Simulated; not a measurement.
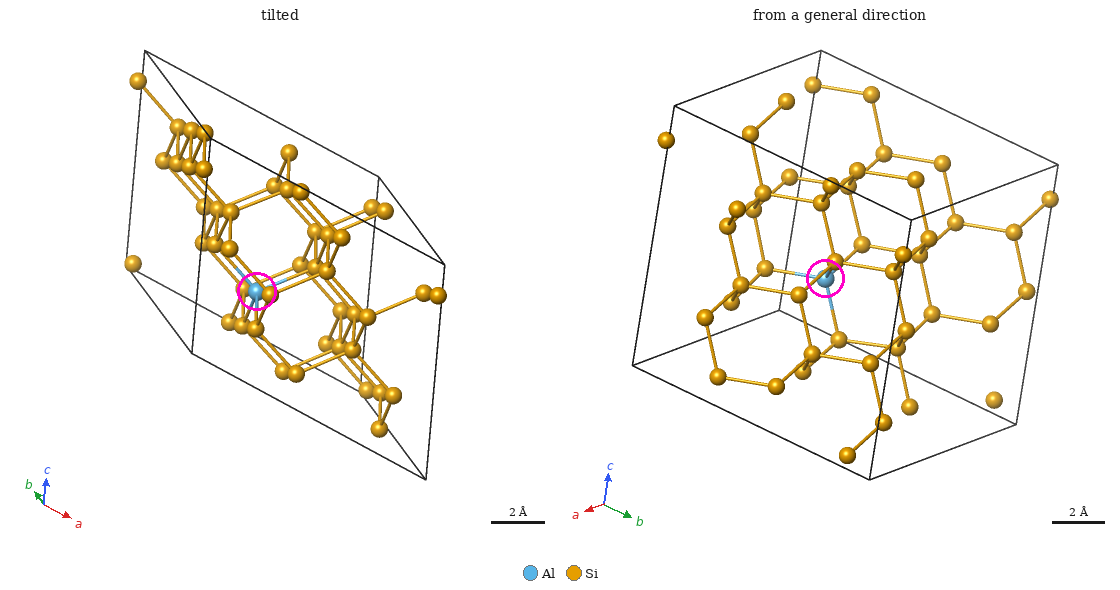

Drawn in the ball-and-stick manner and seen slightly off an axis and from a general direction. The wireframe shows the supercell. The host is Si, in a cell of 40 sites, and the cell carries a charge of +1. A ring marks the defect's site.

Question: Name the defect and give its surroundings.

Answer: Aluminium on a silicon site (a substitutional impurity). It is bonded to four Si in a tetrahedral arrangement at about 2.4 Å.

The atoms were relaxed in the host's cell with DFT PBE, scalar-relativistic, plane waves, PAW.

Cost: the PBE relaxation behind this (40 atoms in its input) needed 46 s (wall time) on 4 threads of Arm Neoverse V2, with a peak memory of 2.2 GiB. The machine was shared, so the time is rough. The program was a development build.
